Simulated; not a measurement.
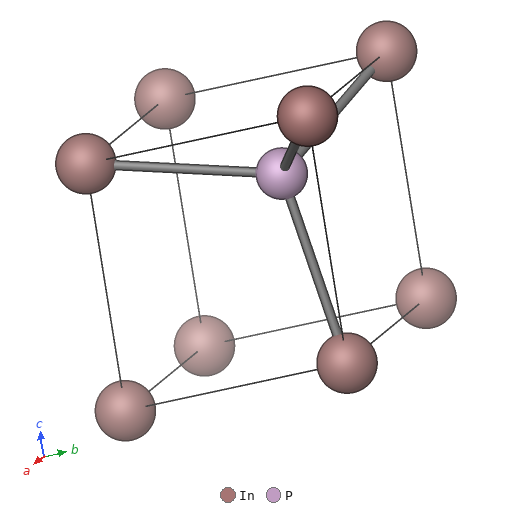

System: InP, space group F-43m (No. 216). The picture shows the cell.

Starting cell:
```
CELL_PARAMETERS angstrom
0.00000 2.93050 2.93050
2.93050 0.00000 2.93050
2.93050 2.93050 0.00000
ATOMIC_POSITIONS crystal
In 0.00000 0.00000 0.00000
P 0.75000 0.75000 0.75000
```

Calculation: one atom of a crystal moved over a plane, all else fixed, by plane-wave density functional theory with PAW datasets, free energies less that of the undisturbed cell. Level: r2SCAN, no spin polarisation.

```json
{"setting": "wave cutoff", "value": "500 eV"}
{"setting": "k mesh", "value": "8×8×8"}
{"setting": "occupations", "value": "Gaussian"}
{"setting": "smearing width", "value": "0.05 eV"}
{"setting": "k shift", "value": "(0, 0, 0) (mesh steps)"}
{"setting": "start", "value": "as given"}
{"setting": "moved atom", "value": "2"}
{"setting": "direction 1", "value": "(0.7071, 0.7071, 0) (Cartesian unit vector)"}
{"setting": "direction 2", "value": "(0, 0, 1) (Cartesian unit vector)"}
```

Predict the map of the energy change over displacement d2 and displacement d1. The grid: displacement d2 −0.6, −0.3, 0, 0.3, 0.6 Å; displacement d1 −0.6, −0.3, 0, 0.3, 0.6 Å.

At the origin the energy is lower than all eight neighbouring grid points, so a minimum lies at or close to the given structure. The energy change is least, 0.00 eV/cell, at displacement d2 of 0 Å and displacement d1 of 0 Å, and largest, 8.32 eV/cell, at displacement d2 of 0.6 Å and displacement d1 of −0.6 Å (and at equivalent points).

Energy change (eV/cell); rows displacement d1 (Å), columns displacement d2 (Å):
```
      -0.6  -0.3     0   0.3   0.6
-0.6  1.02  0.82  1.69  4.12  8.32
-0.3  1.21  0.46  0.39  1.21  2.81
   0  1.31  0.36  0.00  0.36  1.31
 0.3  1.21  0.46  0.39  1.21  2.81
 0.6  1.02  0.82  1.69  4.12  8.32
```

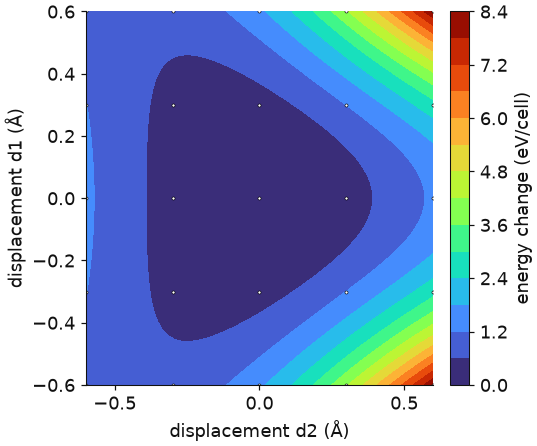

Caveats: atoms far too close at some points of the scan; reference crystal is not relaxed.

Run times: 13 of the runs behind this (r2SCAN single point; inputs of 2 atoms) took 8.3 to 42 s of wall time each (median 22 s), on one thread of Intel Xeon at 2.7 GHz. Launch command: `dft run input.yaml --threads 1 --pin off --max-ram 2560MiB --backend cpu --events-out ev --progress --plain --runs-dir out`. The hosts were shared, so the times are rough. The program was a development build.
